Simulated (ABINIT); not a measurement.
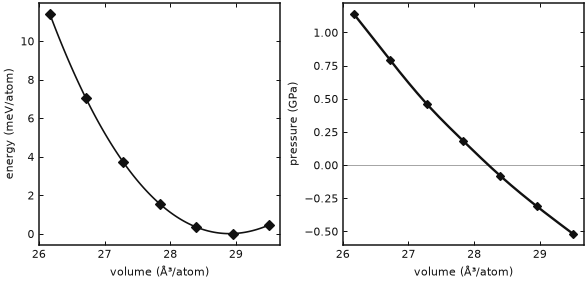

Plotted: energy and pressure against volume for CsH, space group Pm-3m (No. 221).

Cell as given: a = 3.818 Å, b = 3.818 Å, c = 3.818 Å, α = 90.00°, β = 90.00°, γ = 90.00°; 2 atoms.

Method: plane-wave DFT, no spin polarisation; energies at scaled volumes of the given cell, shape and fractions fixed, counted from the fit's minimum, third-order Birch-Murnaghan fit (ABINIT 10.8.3). Level: PBE.

k mesh 7×7×7; occupations Fermi–Dirac; smearing width 0.05 eV; potentials JTH PAW PBE v2.0; wave cutoff 680.3 eV; program settings ecut fine grid 1278.94 eV.

The numbers behind the figure:

```json
{"volume (Å³/atom)": "26.17", "energy (meV/atom)": "11.41", "pressure (GPa)": "1.14"}
{"volume (Å³/atom)": "26.72", "energy (meV/atom)": "7.02", "pressure (GPa)": "0.79"}
{"volume (Å³/atom)": "27.28", "energy (meV/atom)": "3.71", "pressure (GPa)": "0.46"}
{"volume (Å³/atom)": "27.84", "energy (meV/atom)": "1.56", "pressure (GPa)": "0.18"}
{"volume (Å³/atom)": "28.39", "energy (meV/atom)": "0.37", "pressure (GPa)": "-0.08"}
{"volume (Å³/atom)": "28.95", "energy (meV/atom)": "-0.01", "pressure (GPa)": "-0.31"}
{"volume (Å³/atom)": "29.51", "energy (meV/atom)": "0.45", "pressure (GPa)": "-0.52"}
```

Keep in mind: pressures at fixed basis lie under the slope of the energies.

The PBE equation of state behind this (2 atoms in its input) took 80 s of wall time on one thread of Arm Neoverse V1. Command: `abinit run.abi > log 2>&1`. The host was shared with other jobs, which can slow a run.
